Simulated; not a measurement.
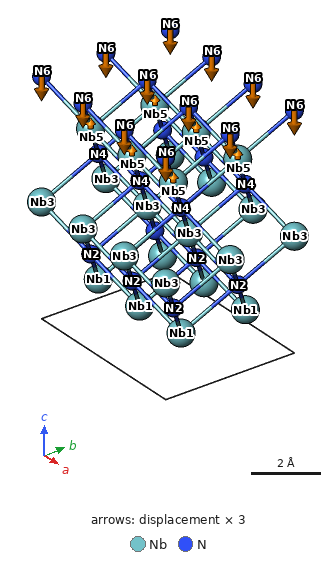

This is a constrained relaxation of a slab of composition NbN (cut from the Fm-3m phase). The starting structure is drawn; orange arrows show the displacements, 3 times their true length.

Style: ball-and-stick. Shown: the 3 × 2 repeat of the cell, outlined in the plane, without the vacuum, slightly off an axis.

Case: clean slab, lower half held. The slab is the (1 1 1) face of NbN. 3 atoms are held fixed.

These are results of DFT PBEsol, scalar-relativistic, plane waves, PAW, not measurements. (plane-wave cutoff 420 eV; k-point mesh 9 × 9 × 1; occupations gaussian; smearing width 0.1 eV; no spin polarisation; dipole correction; atoms relaxed in a fixed cell; force threshold 0.03 eV/Å; at most 70 steps)

Atoms of which element are displaced furthest, and by how much?

Answer. Nitrogen: up to 0.25 Å, against 0.11 Å for niobium.

What happened in the run?

Answer. The largest move is that of N6, 0.25 Å along the normal (−c). Largest moves by element: N 0.25 Å, Nb 0.11 Å. The cell stays as it was. Some distances before and after: Nb5–N6 2.190 → 2.001 Å, Nb3–Nb5 3.097 → 3.190 Å, N4–Nb5 2.190 → 2.268 Å, Nb3–N4 2.190 → 2.180 Å. Among the angles between lasting bonds that change: Nb5–N6–Nb5 90.0° → 101.4°, N6–Nb5–N6 90.0° → 101.4°, N4–Nb5–N6 180.0° → 168.7°. Over 4 geometry steps the energy falls by 0.910 eV per cell of the calculation. Largest force component left free by the constraints: 5 eV/Å at the start, 0.013 eV/Å at the end. Cost: 31 s on 1 thread of Arm Neoverse V2, with other jobs on the host, peak memory 0.4 GiB.
